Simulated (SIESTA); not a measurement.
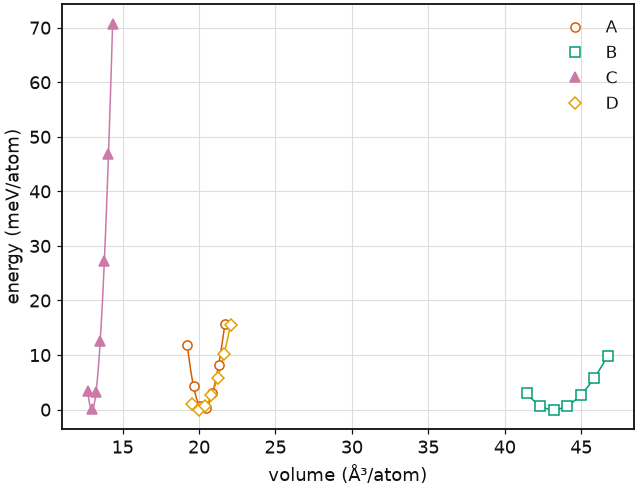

The plot gives the computed energy against volume, with one curve for each compound, for AgCl, KI, LiBr and LuN (all in space group Fm-3m (No. 225)). The labels are replaced by letters.

Method: DFT in numerical atomic orbitals with pseudopotentials, no spin polarisation; energies at scaled volumes of the given cell, shape and fractions fixed, counted from the fit's minimum, third-order Birch-Murnaghan fit (SIESTA 5.4.2). Level: PBEsol.

- occupations: Fermi–Dirac
- smearing width: 0.05 eV
- potentials: PseudoDojo 0.4 standard, converted to PSML, two zetas on semicore shells

Q: Which letter stands for which compound?

A: A: AgCl; B: KI; C: LuN; D: LiBr.

Keep in mind: mulliken charges of long orbitals; short basis over semicore shells (AgCl).

Run times: 4 timed runs behind this (PBEsol equation of state; inputs of 2 atoms) needed 2.6 to 27 min of wall time each, on one thread of various AMD EPYC, Arm Neoverse and Intel Xeon processors. The hosts were shared with other jobs, which can slow a run.
